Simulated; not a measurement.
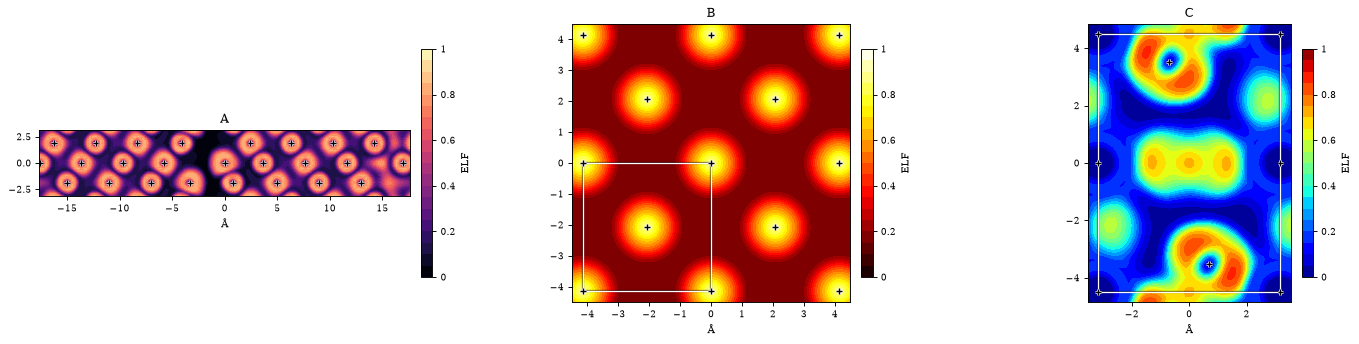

The ELF of 3 systems, each on a plane through atoms (crosses mark nuclei in the plane).

Theory: DFT PBE, scalar-relativistic, plane waves, PAW.

System 1: Ag, the (100) plane of the conventional cell. Space group Fm-3m; a structure from a database of computed crystals, not necessarily the ambient phase; computed without spin polarisation.

System 2: ZrN (interface cell), the (110) plane of the calculation cell. Computed pressure about 3 GPa in this cell.

```cif
data_structure
_symmetry_space_group_name_H-M 'P 1'
_symmetry_Int_Tables_number 1
_cell_length_a 3.2490
_cell_length_b 3.2490
_cell_length_c 34.5301
_cell_angle_alpha 90.000
_cell_angle_beta 90.000
_cell_angle_gamma 120.000
_cell_volume 315.66
loop_
_atom_site_label
_atom_site_type_symbol
_atom_site_fract_x
_atom_site_fract_y
_atom_site_fract_z
_atom_site_occupancy
N1 N 0.00000 0.00000 0.02741 1
Zr1 Zr 0.00000 0.00000 0.13315 1
Zr2 Zr 0.66667 0.33333 0.04966 1
N2 N 0.33333 0.66667 0.09822 1
Zr3 Zr 0.33333 0.66667 0.21072 1
N3 N 0.66667 0.33333 0.17114 1
N4 N 0.00000 0.00000 0.24926 1
Zr4 Zr 0.00000 0.00000 0.36458 1
Zr5 Zr 0.66667 0.33333 0.28678 1
N5 N 0.33333 0.66667 0.32562 1
Zr6 Zr 0.33333 0.66667 0.43990 1
N6 N 0.66667 0.33333 0.40256 1
N7 N 0.00000 0.00000 0.86010 1
N8 N 0.66667 0.33333 0.93095 1
Zr7 Zr 0.33333 0.66667 0.90860 1
N9 N 0.33333 0.66667 0.78713 1
Zr8 Zr 0.66667 0.33333 0.82512 1
Zr9 Zr 0.00000 0.00000 0.74750 1
N10 N 0.00000 0.00000 0.63283 1
N11 N 0.66667 0.33333 0.70905 1
Zr10 Zr 0.33333 0.66667 0.67157 1
N12 N 0.33333 0.66667 0.55636 1
Zr11 Zr 0.66667 0.33333 0.59323 1
Zr12 Zr 0.00000 0.00000 0.51855 1
```

System 3: ZnSe₂, the (110) plane of the conventional cell. Space group Pa-3; a structure from a database of computed crystals, not necessarily the ambient phase; started from the database_205 prototype, which need not be the ambient phase.

```xyz
12
Lattice="6.3641 0.0000 0.0000 0.0000 6.3641 0.0000 0.0000 0.0000 6.3641" Properties=species:S:1:pos:R:3 pbc="T T T"
Zn    3.1820    3.1820    0.0000
Zn    3.1820    0.0000    3.1820
Zn    0.0000    3.1820    3.1820
Zn    0.0000    0.0000    0.0000
Se    0.6913    5.6728    2.4908
Se    5.6728    2.4908    0.6913
Se    2.4908    0.6913    5.6728
Se    3.8733    3.8733    3.8733
Se    5.6728    0.6913    3.8733
Se    0.6913    3.8733    5.6728
Se    3.8733    5.6728    0.6913
Se    2.4908    2.4908    2.4908
```

Question: Match each panel to its system.

Answer: Panel A is system 2, ZrN: the plane holds N and Zr. Zr–N (2.03 Å): the ELF peaks at about 0.80 in the valence shell of N, 0.6 Å from its nucleus, and drops to about 0.30 between the two atoms (no localised pair shows between them). Panel B is system 1, Ag: the plane holds Ag. Ag–Ag (2.93 Å): the ELF is about 0.15 at the midpoint; no shared electron pair shows on this line. Panel C is system 3, ZnSe₂: the plane holds Zn and Se. Zn–Se (2.68 Å): the ELF is about 0.55 at the midpoint and 0.15 at its lowest between the atoms.

Wall time of the runs: PBE cell relaxation (2 runs), 4.8 to 91 s each on 1 to 4 threads; PBE single point (24 atoms), 7.4 min on 2 threads. They ran on Arm Neoverse V1 or Intel Xeon Platinum 8259CL (Skylake/Cascade Lake). Launch command of the longest: `dft run input.yaml --threads 2 --pin off --max-ram 5120MiB --backend cpu --events-out ev --progress --plain --runs-dir out`. This isn't a like-for-like benchmark. The hosts were shared with other jobs. The program was a development build.
